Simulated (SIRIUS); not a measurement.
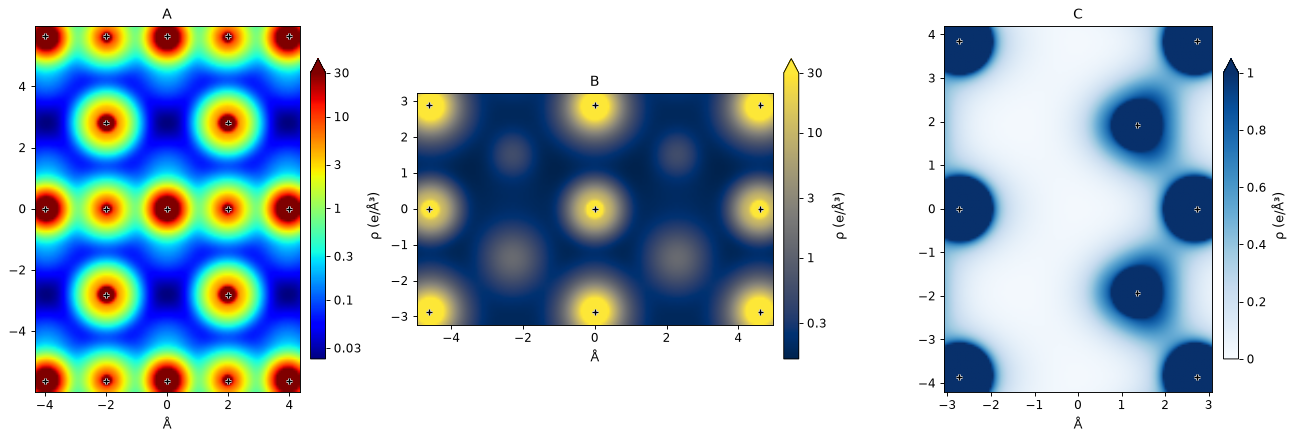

The total electron density of 3 systems, each on a plane through atoms (crosses mark nuclei in the plane).

Theory: Kohn-Sham DFT of a periodic cell, PBEsol, all-electron FP-LAPW (SIRIUS 7.12.0).

System 1: GaP, the (101) plane of the conventional cell. Space group F-43m.

```yaml
crystal:
  lattice:
    - [5.45050, 0.00000, 0.00000]
    - [0.00000, 0.00000, -5.45050]
    - [0.00000, 5.45050, 0.00000]
  atoms:
    - { symbol: Ga, position: [0.50000, 0.50000, 0.00000] }
    - { symbol: Ga, position: [0.00000, 0.50000, 0.50000] }
    - { symbol: Ga, position: [0.00000, 0.00000, 0.00000] }
    - { symbol: Ga, position: [0.50000, 0.00000, 0.50000] }
    - { symbol: P, position: [0.75000, 0.75000, 0.25000] }
    - { symbol: P, position: [0.25000, 0.75000, 0.75000] }
    - { symbol: P, position: [0.25000, 0.25000, 0.25000] }
    - { symbol: P, position: [0.75000, 0.25000, 0.75000] }
```

System 2: KTaO$_{3}$, the (101) plane of the conventional cell. Space group Pm-3m.

```
Ta K O
1.0
     3.98830    0.00000    0.00000
     0.00000    3.98830    0.00000
     0.00000    0.00000    3.98830
Ta K O
1 1 3
Direct
  0.00000 0.00000 0.00000
  0.50000 0.50000 0.50000
  0.00000 0.00000 0.50000
  0.00000 0.50000 0.00000
  0.50000 0.00000 0.00000
```

System 3: TiAu, the (011) plane of the conventional cell. Space group Pmma; a structure from a database of computed crystals, not necessarily the ambient phase; not relaxed (largest force 0.3 eV/Å).

```cif
data_structure
_symmetry_space_group_name_H-M 'P 1'
_symmetry_Int_Tables_number 1
_cell_length_a 4.6151
_cell_length_b 2.9552
_cell_length_c 4.9475
_cell_angle_alpha 90.000
_cell_angle_beta 90.000
_cell_angle_gamma 90.000
_cell_volume 67.48
loop_
_atom_site_label
_atom_site_type_symbol
_atom_site_fract_x
_atom_site_fract_y
_atom_site_fract_z
_atom_site_occupancy
Au1 Au 0.75000 0.50000 0.67589 1
Au2 Au 0.25000 0.50000 0.32411 1
Ti1 Ti 0.75000 0.00000 0.17981 1
Ti2 Ti 0.25000 0.00000 0.82019 1
```

Q: Which map belongs to which system?

A: Panel A is system 2, KTaO$_{3}$: the plane holds Ta, K and O. Ta–O (1.99 Å): ρ at the midpoint is about 0.89 e/Å³. Panel B is system 3, TiAu: the plane holds Au and Ti. Panel C is system 1, GaP: the plane holds Ga and P. Ga–P (2.36 Å): ρ at the midpoint is about 0.55 e/Å³.

Run times: 3 timed runs behind this (PBEsol single point; inputs of 2 to 5 atoms) took 31 s to 9.4 min of wall time each, on 1 to 2 threads of various AMD EPYC and Intel Xeon processors. The hosts were shared, so the times are rough.
